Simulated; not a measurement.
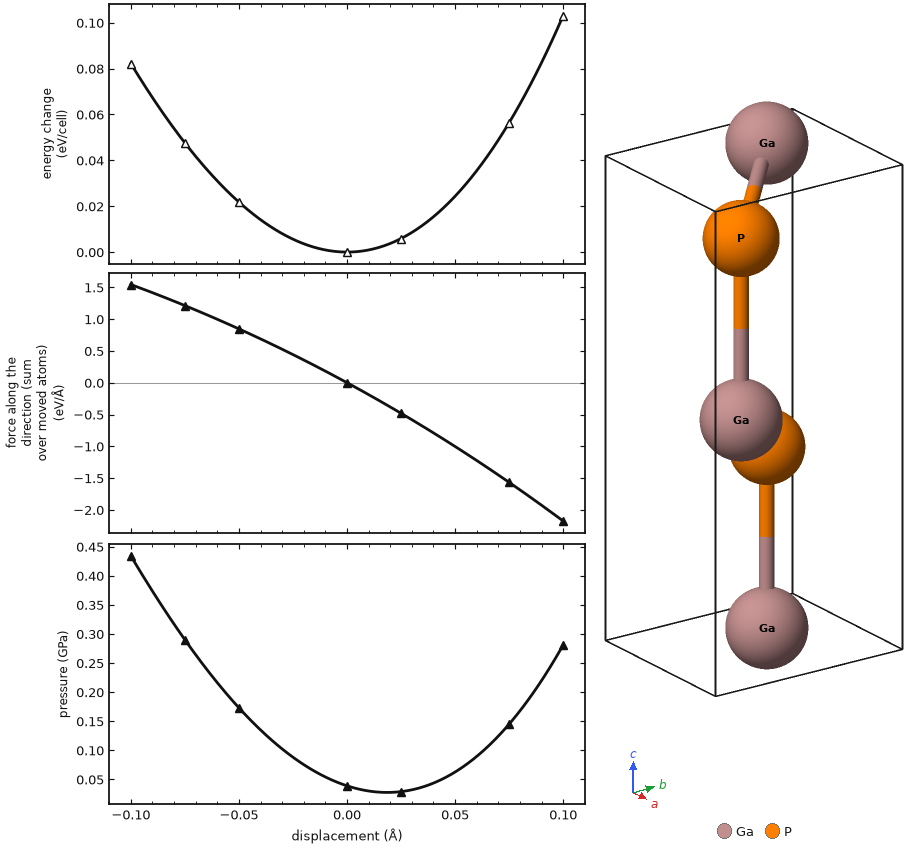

Computed with an electronic-structure code: all atoms of one element of a crystal moved along a line, all else fixed, by plane-wave density functional theory with PAW datasets, free energies less that of the undisturbed cell, pressure positive in compression; scalar-relativistic. Level: PBE, no spin polarisation.

- wave cutoff: 420 eV
- k mesh: 9×9×4
- occupations: Gaussian
- smearing width: 0.05 eV
- k shift: (0, 0, 0) (mesh steps)
- start: relaxed
- moved element: Ga
- direction: (0, 0, 1) (Cartesian unit vector)

Structure:
```
CELL_PARAMETERS angstrom
3.88111 0.00000 0.00000
-1.94056 3.36114 0.00000
0.00000 0.00000 6.39368
ATOMIC_POSITIONS crystal
Ga 0.66667 0.33333 0.49995
Ga 0.33333 0.66667 0.99995
P 0.66667 0.33333 0.87405
P 0.33333 0.66667 0.37405
```

**Figure.** Energy change, force along the direction (sum over moved atoms) and pressure against displacement for GaP, space group P6_3mc (No. 186). The cell is drawn beside the plot.

The energy rises on both sides of the starting structure, which is therefore the lowest of these points. The energy change is 0.0822 eV/cell at displacement −0.100 Å and 0.1031 eV/cell at 0.100 Å; the lowest computed point is at displacement 0.000 Å (0.0000 eV/cell), and no other minimum shows. The force along the direction (sum over moved atoms) falls from 1.54 eV/Å at displacement −0.100 Å to −2.17 eV/Å at 0.100 Å, and changes sign near 0.000 Å. The pressure goes from 0.434 GPa at displacement −0.100 Å to 0.281 GPa at 0.100 Å, not monotonically, with a low of 0.029 GPa at 0.025 Å. The harmonic force constant k (E = k x²/2 near the start) is 18.5 eV/Å².

Caveats: odd k mesh can miss points on the zone edge.

Timing: 7 of the runs behind this (PBE single point; inputs of 4 atoms) took 6.6 to 17 s of wall time each (median 7.3 s), on 1 to 2 threads of Intel Xeon at 2.5 GHz (Skylake/Cascade Lake), where recorded. Launch command of the longest: `dft run input.yaml --threads 2 --pin off --max-ram 5120MiB --backend cpu --events-out ev --progress --plain --runs-dir out`. Some hosts were shared with other jobs. The program was a development build.
